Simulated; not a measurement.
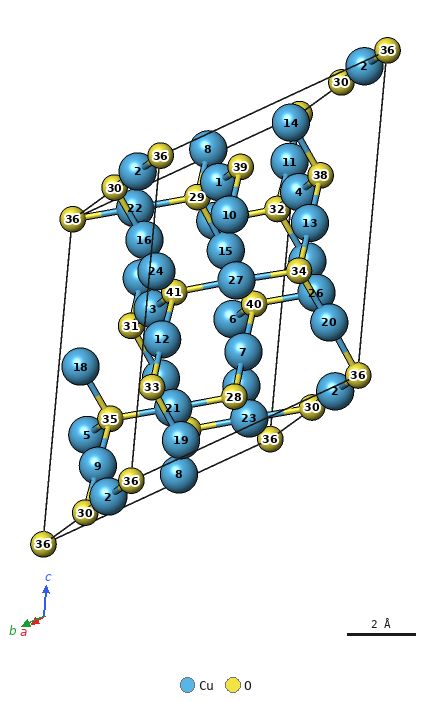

The starting structure (ball-and-stick view of the cell of the calculation, seen at an oblique angle; atoms are numbered from 1 in the order of the input). Near neighbours in the crystal (not all of them lie inside the picture): Cu has 2 O at 1.83 to 1.88 Å; O has 3 Cu at 1.83 Å; O has 4 Cu at 1.86 to 1.88 Å.

**Geometry relaxation, with input and output: Cu₂₇O₁₄ (part 1 of 3)**

Cu₂₇O₁₄ (defect cell, 41 atoms in the cell), computed with DFT, PBE, plane waves, PAW, spin-polarised.

The structure derives from a Materials Project entry. It belongs to a series of runs on one base structure; here: Cu vacancy (site c), charge +0, atoms relaxed at the host's cell, started again with a moment of 3 μB. Figures and captions count atoms from 1; the log counts them from 0 in places.

**Input file**
```yaml
crystal:
  lattice:
    - [4.2982238188, 4.2982238188, -4.2982238188]
    - [0.0, 4.2982238188, 8.5964476376]
    - [4.2982238188, -8.5964476376, 0.0]
  atoms:
    - { symbol: Cu, position: [0.3924518578, 0.5686767885, 0.8568795193] }
    - { symbol: Cu, position: [0.2519900204, 1.0013819212, 0.0020380618] }
    - { symbol: Cu, position: [0.6779681877, 0.7145244142, 0.5690919369] }
    - { symbol: Cu, position: [0.535889957, 0.1423143336, 0.7161870538] }
    - { symbol: Cu, position: [0.9620702368, 0.8550908753, 0.2832948483] }
    - { symbol: Cu, position: [0.82163062, 0.288282071, 0.4288162266] }
    - { symbol: Cu, position: [0.4613230433, 0.3604350832, 0.2809679886] }
    - { symbol: Cu, position: [0.7526699404, 0.4960761807, 0.0045726837] }
    - { symbol: Cu, position: [0.6069778455, 0.9280206132, 0.142686597] }
    - { symbol: Cu, position: [0.034756715, 0.6421228221, 0.7106000941] }
    - { symbol: Cu, position: [0.8892356601, 0.0654555355, 0.8535097087] }
    - { symbol: Cu, position: [0.3247204327, 0.7914539535, 0.4317769005] }
    - { symbol: Cu, position: [0.1791043143, 0.2147903847, 0.5748146067] }
    - { symbol: Cu, position: [0.3230160566, 0.2896299676, 0.9357526228] }
    - { symbol: Cu, position: [0.6072062587, 0.4286330948, 0.6430772914] }
    - { symbol: Cu, position: [0.4667859498, 0.8604355269, 0.7881687165] }
    - { symbol: Cu, position: [0.8907654647, 0.5669673338, 0.3496257956] }
    - { symbol: Cu, position: [0.7469996585, 0.9960262596, 0.4971025546] }
    - { symbol: Cu, position: [0.1784863281, 0.7180589138, 0.0692698665] }
    - { symbol: Cu, position: [0.0355209022, 0.1387079576, 0.2160018261] }
    - { symbol: Cu, position: [0.5291895698, 0.6346373049, 0.2105018837] }
    - { symbol: Cu, position: [0.8211685995, 0.7822872428, 0.9295058] }
    - { symbol: Cu, position: [0.6846537164, 0.2215354839, 0.0748652813] }
    - { symbol: Cu, position: [0.1069935831, 0.9284301155, 0.6426614826] }
    - { symbol: Cu, position: [0.9623749391, 0.3550625914, 0.7800725011] }
    - { symbol: Cu, position: [0.3931244793, 0.0748181566, 0.3562431588] }
    - { symbol: Cu, position: [0.2513542114, 0.5016798049, 0.5051613667] }
    - { symbol: O, position: [0.3444784503, 0.4279827939, 0.1420947527], spin: 1.5 }
    - { symbol: O, position: [0.6443412785, 0.5674657126, 0.85969647] }
    - { symbol: O, position: [0.5050396668, 1.0051375053, 1.0031713502] }
    - { symbol: O, position: [0.9274663974, 0.7121008634, 0.565878033] }
    - { symbol: O, position: [0.7858504181, 0.1408155951, 0.712770835] }
    - { symbol: O, position: [0.2157808154, 0.8592627097, 0.2852398607] }
    - { symbol: O, position: [0.072796772, 0.2856265641, 0.4301471346] }
    - { symbol: O, position: [0.7089519617, 0.8510023041, 0.2822804122] }
    - { symbol: O, position: [-0.0015934698, -0.0022893074, 3.42665e-05] }
    - { symbol: O, position: [0.8691469188, 0.4282494366, 0.1433139633], spin: 1.5 }
    - { symbol: O, position: [0.2864649005, 0.1447986742, 0.7194916133] }
    - { symbol: O, position: [0.1410496063, 0.5710854261, 0.8551025886] }
    - { symbol: O, position: [0.5699783512, 0.2897479284, 0.426432581] }
    - { symbol: O, position: [0.42789637, 0.7159045644, 0.5724055148] }
  host:
    lattice:
      - [4.2982238188, 0.0, 0.0]
      - [0.0, 4.2982238188, 0.0]
      - [0.0, 0.0, 4.2982238188]
    atoms:
      - { symbol: Cu, position: [0.25, 0.25, 0.75] }
      - { symbol: Cu, position: [0.75, 0.25, 0.25] }
      - { symbol: Cu, position: [0.25, 0.75, 0.25] }
      - { symbol: Cu, position: [0.75, 0.75, 0.75] }
      - { symbol: O, position: [0.5, 0.5, 0.5] }
      - { symbol: O, position: [0.0, 0.0, 0.0] }
basis:
  ecutwfc: 420
  xc_grid: 2
kpoints:
  mp_grid: { grid: [1, 1, 1], shift: [0.0, 0.0, 0.0] }
hamiltonian:
  xc: pbe
scf:
  occupations: { method: gaussian, width: 0.02 }
output:
  forces: true
  stress: false
  eigenvalues: true
  populations: true
  charged_corrections:
    defect_position: [0.10714286, 0.42857143, 0.14285714]
    epsilon: [[9.7515, 0.0, 0.0], [0.0, 9.7515, 0.0], [0.0, 0.0, 9.7515]]
magnetization:
  spin_polarized: true
relax:
  adjacent_minimum: "off"
  f_tol: 0.025
  max_steps: 45
```

Run on 4 threads of Intel Xeon @ 2.70GHz, 189 GiB of memory available, shared host.

Launch command:
```bash
dft run input.yaml --threads 4 --pin off --max-ram 8192MiB --backend cpu --events-out ev --progress --plain --runs-dir out
```

**Log**
```
Engine: dft, x86_64-unknown-linux-gnu
Pseudopotentials: kind: paw
Pseudopotential: Cu, paw, valence charge 19, recommended cutoff 420 eV (normal), Cu.paw
Pseudopotential: O, paw, valence charge 6, recommended cutoff 420 eV (normal), O.paw
Functional definition: PBE
  parameter kappa = 0.804
  parameter beta = 0.06672455060314922
  exchange = pbe_x(kappa = kappa, mu = beta*pi^2/3)
  correlation = pbe_c(beta = beta)
Crystal: 41 atoms, lattice volume = 555.860 Å³
Basis set: ecut = 420 eV, 10839 PW (Γ), exchange–correlation on 100×144×144 points (8 copies of the dense FFT grid, shifted against one another)
Bands: 360, of which v1, the nominal top of the filled ones, is band 299 counted from 1 (298 counted from 0)
Symmetry: 1 space group operations
Space group: P1 (ITA 1), of the structure as read, at distance tolerance 8.2e-5 Å
Magnetic group: BNS 1.1 (UNI 1), of the structure as read, at distance tolerance 8.2e-5 Å
k-points: 1
Non-local potential: Cu, projectors of the file, l = 0: 3, l = 1: 2, l = 2: 3, l = 3: 1
Non-local potential: O, projectors of the file, l = 0: 2, l = 1: 2, l = 2: 1
PAW form: soft (Blöchl's): semilocal exchange-correlation on the pseudo side does not see the compensation charge
PAW one-centre angular grid: Cu, 590 points (default); XC on 64 Gauss nodes
PAW one-centre angular grid: O, 110 points (default); XC on 64 Gauss nodes
Initial density: superposition of atomic densities (chi_scale 0.1, normalization cell, long waves kept (reshape's long-wave potential 0.22 eV rms))
Starting moments: Σ|m| = 3 μB on 2 of 41 sites
Initial wavefunctions: pseudopotential atomic-orbital guess
Functional: x = pbe(κ = 0.804, μ = 0.2195149727645171), c = pbe(β = 0.06672455060314922)
iter 1 solved again at ethr=2.70e-3 eV; its pass at ethr=3.10e-3 eV (dr2=1.61e1 eV) is discarded
SCF iter   1: F=—  HF=-186803.259917 eV  |F-HF|=—  |Δ(HF+E_count)|=         —  Δρ=4.22e-2 (↑4.22e-2 ↓3.29e-2)  dr2=1.62e1  dr2_m=1.55e0  M=1.000 μB ∫|m|=1.720 μB  β_m=0.30  ethr=2.70e-3  ⟨swp⟩=2.0  Hψ=3092  notcnv=0
preconditioner: auto → Resta (q_TF=auto, 2.761 Å⁻¹)  ε∞=11.0  [insulator: Δε(μ)=0.184 eV  Ē_g=9.735 eV  σ=0.020 eV  W_gap=1.00  n_scr=194 (ndim 8)  ℏωp=30.7 eV  f_vac=0.032  D(μ)=0.00/eV (n_scr^D=0)  ε∞_Penn≈11.0]
spin=Collinear: Resta preconditioning applied to the charge; magnetization (m = ρ↑ − ρ↓) channel mixes plain (no charge-response kernel on spin).
SCF iter   2: F=—  HF=-186802.674980 eV  |F-HF|=—  |Δ(HF+E_count)|=   5.85e-1  Δρ=2.84e-2 (↑2.52e-2 ↓2.84e-2)  dr2=4.26e0  dr2_m=1.59e0  M=0.998 μB ∫|m|=1.406 μB  β_m=0.30  ethr=2.70e-3  ⟨swp⟩=2.0  Hψ=1160  notcnv=0
SCF iter   3: F=—  HF=-186803.267513 eV  |F-HF|=—  |Δ(HF+E_count)|=   5.93e-1  Δρ=1.97e-2 (↑1.76e-2 ↓1.97e-2)  dr2=1.79e0  dr2_m=9.22e-1  M=1.000 μB ∫|m|=1.314 μB  β_m=0.30  ethr=7.13e-4  ⟨swp⟩=2.0  Hψ=846  notcnv=0  defer=104
SCF iter   4: F=—  HF=-186803.702179 eV  |F-HF|=—  |Δ(HF+E_count)|=   4.35e-1  Δρ=1.29e-2 (↑1.19e-2 ↓1.29e-2)  dr2=6.65e-1  dr2_m=5.54e-1  M=1.000 μB ∫|m|=1.274 μB  β_m=0.30  ethr=3.00e-4  ⟨swp⟩=2.0  Hψ=990  notcnv=0  defer=104
SCF iter   5: F=—  HF=-186803.768920 eV  |F-HF|=—  |Δ(HF+E_count)|=   6.67e-2  Δρ=8.78e-3 (↑8.41e-3 ↓8.78e-3)  dr2=1.88e-1  dr2_m=3.32e-1  M=1.000 μB ∫|m|=1.229 μB  β_m=0.30  ethr=1.11e-4  ⟨swp⟩=2.0  Hψ=882  notcnv=0  defer=104
SCF iter   6: F=—  HF=-186803.765172 eV  |F-HF|=—  |Δ(HF+E_count)|=   3.75e-3  Δρ=6.68e-3 (↑6.68e-3 ↓6.54e-3)  dr2=5.86e-2  dr2_m=1.98e-1  M=0.999 μB ∫|m|=1.189 μB  β_m=0.30  ethr=3.15e-5  ⟨swp⟩=2.0  Hψ=1109  notcnv=0  defer=104
SCF iter   7: F=—  HF=-186803.812024 eV  |F-HF|=—  |Δ(HF+E_count)|=   4.69e-2  Δρ=5.12e-3 (↑5.12e-3 ↓4.97e-3)  dr2=1.96e-2  dr2_m=1.21e-1  M=1.000 μB ∫|m|=1.167 μB  β_m=0.30  ethr=9.81e-6  ⟨swp⟩=2.0  Hψ=992  notcnv=0  defer=104
SCF iter   8: F=—  HF=-186803.854426 eV  |F-HF|=—  |Δ(HF+E_count)|=   4.24e-2  Δρ=3.92e-3 (↑3.92e-3 ↓3.78e-3)  dr2=1.10e-2  dr2_m=7.34e-2  M=1.000 μB ∫|m|=1.148 μB  β_m=0.30  ethr=3.29e-6  ⟨swp⟩=2.0  Hψ=992  notcnv=0  defer=104
Mixer restart at iter 8: flushing history
spin-set hold released at iteration 8 (site moments contracting): the magnetisation degrees of freedom join the quasi-Newton model from the next iteration; the mixer history was flushed
SCF iter   9: F=—  HF=-186803.870867 eV  |F-HF|=—  |Δ(HF+E_count)|=   1.64e-2  Δρ=3.06e-3 (↑3.06e-3 ↓2.97e-3)  dr2=8.53e-3  dr2_m=4.49e-2  M=1.000 μB ∫|m|=1.133 μB  β_m=0.62  ethr=1.85e-6  ⟨swp⟩=2.0  Hψ=983  notcnv=0  defer=104
SCF iter  10: F=—  HF=-186803.901549 eV  |F-HF|=—  |Δ(HF+E_count)|=   3.07e-2  Δρ=1.93e-3 (↑1.62e-3 ↓1.93e-3)  dr2=4.46e-2  dr2_m=7.90e-4  M=0.995 μB ∫|m|=1.081 μB  β_m=0.44  ethr=1.43e-6  ⟨swp⟩=2.5  Hψ=1454  notcnv=0  defer=104
SCF iter  11: F=—  HF=-186803.894747 eV  |F-HF|=—  |Δ(HF+E_count)|=   6.80e-3  Δρ=2.49e-4 (↑2.36e-4 ↓2.49e-4)  dr2=1.25e-3  dr2_m=1.26e-4  M=0.999 μB ∫|m|=1.086 μB  β_m=0.59  ethr=1.43e-6  ⟨swp⟩=2.0  Hψ=1444  notcnv=0  defer=104
SCF iter  12: F=—  HF=-186803.895164 eV  |F-HF|=—  |Δ(HF+E_count)|=   4.17e-4  Δρ=3.49e-4 (↑2.46e-4 ↓3.49e-4)  dr2=1.68e-3  dr2_m=5.05e-5  M=0.999 μB ∫|m|=1.085 μB  β_m=0.59  ethr=2.10e-7  ⟨swp⟩=2.0  Hψ=1065  notcnv=0  defer=104
SCF iter  13: F=—  HF=-186803.895159 eV  |F-HF|=—  |Δ(HF+E_count)|=   5.38e-6  Δρ=1.93e-4 (↑1.45e-4 ↓1.93e-4)  dr2=6.40e-4  dr2_m=1.76e-5  M=0.999 μB ∫|m|=1.085 μB  β_m=0.66  ethr=2.10e-7  ⟨swp⟩=2.0  Hψ=918  notcnv=0  defer=104
SCF iter  14: F=—  HF=-186803.895280 eV  |F-HF|=—  |Δ(HF+E_count)|=   1.21e-4  Δρ=1.61e-4 (↑1.51e-4 ↓1.61e-4)  dr2=4.36e-4  dr2_m=1.87e-6  M=0.999 μB ∫|m|=1.085 μB  β_m=0.58  ethr=1.07e-7  ⟨swp⟩=2.0  Hψ=961  notcnv=0  defer=104
SCF iter  15: F=—  HF=-186803.895257 eV  |F-HF|=—  |Δ(HF+E_count)|=   2.34e-5  Δρ=8.79e-5 (↑6.91e-5 ↓8.79e-5)  dr2=1.26e-4  dr2_m=1.24e-6  M=0.999 μB ∫|m|=1.085 μB  β_m=0.54  ethr=7.30e-8  ⟨swp⟩=2.0  Hψ=1151  notcnv=0  defer=104
SCF iter  16: F=—  HF=-186803.895262 eV  |F-HF|=—  |Δ(HF+E_count)|=   5.39e-6  Δρ=6.40e-5 (↑6.22e-5 ↓6.40e-5)  dr2=6.31e-5  dr2_m=4.90e-7  M=0.999 μB ∫|m|=1.085 μB  β_m=0.45  ethr=2.12e-8  ⟨swp⟩=2.0  Hψ=962  notcnv=0  defer=104
SCF iter  17: F=-186803.895259 eV  HF=-186803.895257 eV  |F-HF|=2.09e-6  |Δ(HF+E_count)|=   4.78e-6  Δρ=2.55e-5 (↑2.55e-5 ↓2.40e-5)  dr2=1.48e-5  dr2_m=6.40e-7  M=0.999 μB ∫|m|=1.085 μB  ethr=2.62e-9  ⟨swp⟩=8.0  Hψ=2750  notcnv=0
SCF 1 converged in 17 iterations: F = -186803.895259 eV  dr2 = 1.48e-5
  greatest PAW one-centre occupation: 1.000 electrons in one spin orbital (limit 2), on the Cu atom at site 1 (counted from 0), in its partial waves of l = 0
relax step   1: F+E_penalty+E_count = -186803.89525941 eV  Δ(F+E_penalty+E_count) = +0.000e0 eV  max|allowed force component| = 1.024e-2 eV/Å  Δτ_max = 0.0000 Å  (17 SCF iters, dr2 threshold 1.56e-5 eV, accepted)
Initial density: handed on by an earlier stage of this run
Starting moments: Σ|m| = 3 μB on 2 of 41 sites; this step starts from the density that it was given
Initial wavefunctions: those handed on with the density
iter 1 solved again at ethr=2.49e-9 eV; its pass at ethr=3.10e-3 eV (dr2=1.49e-5 eV) is discarded
SCF iter   1: F=—  HF=-186803.895257 eV  |F-HF|=—  |Δ(HF+E_count)|=         —  Δρ=2.55e-5 (↑2.55e-5 ↓2.40e-5)  dr2=1.49e-5  dr2_m=6.40e-7  M=0.999 μB ∫|m|=1.085 μB  β_m=0.30  ethr=2.49e-9  ⟨swp⟩=1.0  Hψ=1672  notcnv=0
preconditioner: auto → Resta (q_TF=auto, 2.761 Å⁻¹)  ε∞=10.7  [insulator: Δε(μ)=0.488 eV  Ē_g=9.878 eV  σ=0.020 eV  W_gap=0.51  n_scr=194 (ndim 8)  ℏωp=30.7 eV  f_vac=0.050  D(μ)=59.37/eV (n_scr^D=842)  ε∞_Penn≈10.7]
spin=Collinear: Resta preconditioning applied to the charge; magnetization (m = ρ↑ − ρ↓) channel mixes plain (no charge-response kernel on spin).
SCF iter   2: F=—  HF=-186803.895260 eV  |F-HF|=—  |Δ(HF+E_count)|=   2.31e-6  Δρ=1.82e-5 (↑1.82e-5 ↓1.69e-5)  dr2=1.07e-5  dr2_m=3.98e-7  M=0.999 μB ∫|m|=1.085 μB  β_m=0.49  ethr=2.49e-9  ⟨swp⟩=2.0  Hψ=769  notcnv=0
SCF iter   3: F=—  HF=-186803.895262 eV  |F-HF|=—  |Δ(HF+E_count)|=   2.58e-6  Δρ=1.81e-5 (↑1.60e-5 ↓1.81e-5)  dr2=8.94e-6  dr2_m=2.02e-7  M=0.999 μB ∫|m|=1.085 μB  β_m=0.75  ethr=1.79e-9  ⟨swp⟩=2.0  Hψ=931  notcnv=0
SCF iter   4: F=—  HF=-186803.895265 eV  |F-HF|=—  |Δ(HF+E_count)|=   2.90e-6  Δρ=1.84e-5 (↑1.54e-5 ↓1.84e-5)  dr2=5.04e-6  dr2_m=3.05e-8  M=0.999 μB ∫|m|=1.085 μB  β_m=0.59  ethr=1.50e-9  ⟨swp⟩=2.0  Hψ=974  notcnv=0
SCF iter   5: F=—  HF=-186803.895265 eV  |F-HF|=—  |Δ(HF+E_count)|=   5.84e-7  Δρ=1.25e-5 (↑1.04e-5 ↓1.25e-5)  dr2=1.94e-6  dr2_m=2.79e-8  M=0.999 μB ∫|m|=1.085 μB  β_m=0.60  ethr=8.44e-10  ⟨swp⟩=2.0  Hψ=974  notcnv=0
SCF iter   6: F=—  HF=-186803.895265 eV  |F-HF|=—  |Δ(HF+E_count)|=   1.85e-7  Δρ=8.48e-6 (↑7.08e-6 ↓8.48e-6)  dr2=1.09e-6  dr2_m=1.34e-8  M=0.999 μB ∫|m|=1.085 μB  β_m=0.66  ethr=3.24e-10  ⟨swp⟩=2.0  Hψ=953  notcnv=0
SCF iter   7: F=—  HF=-186803.895265 eV  |F-HF|=—  |Δ(HF+E_count)|=   1.41e-7  Δρ=8.88e-6 (↑6.17e-6 ↓8.88e-6)  dr2=1.09e-6  dr2_m=1.72e-8  M=0.999 μB ∫|m|=1.085 μB  β_m=0.56  ethr=1.83e-10  ⟨swp⟩=2.0  Hψ=1182  notcnv=0
SCF iter   8: F=—  HF=-186803.895265 eV  |F-HF|=—  |Δ(HF+E_count)|=   4.81e-8  Δρ=3.64e-6 (↑3.21e-6 ↓3.64e-6)  dr2=2.36e-7  dr2_m=4.26e-10  M=0.999 μB ∫|m|=1.085 μB  β_m=0.50  ethr=1.83e-10  ⟨swp⟩=2.0  Hψ=974  notcnv=0
SCF iter   9: F=-186803.895265 eV  HF=-186803.895265 eV  |F-HF|=5.11e-8  |Δ(HF+E_count)|=   2.09e-8  Δρ=2.07e-6 (↑1.54e-6 ↓2.07e-6)  dr2=5.98e-8  dr2_m=8.49e-10  M=0.999 μB ∫|m|=1.085 μB  ethr=1.68e-11  ⟨swp⟩=3.0  Hψ=2200  notcnv=0
SCF 2 converged in 9 iterations: F = -186803.895265 eV  dr2 = 5.98e-8
relax step   2: F+E_penalty+E_count = -186803.89526477 eV  Δ(F+E_penalty+E_count) = -5.362e-6 eV  max|allowed force component| = 1.044e-2 eV/Å  Δτ_max = 0.0000 Å  (9 SCF iters, accepted)
```

Time and hardware: the PBE relaxation behind this (41 atoms in its input) took 41 s of wall time on 4 threads of Intel Xeon at 2.7 GHz. The machine was shared, and the program was a development build.
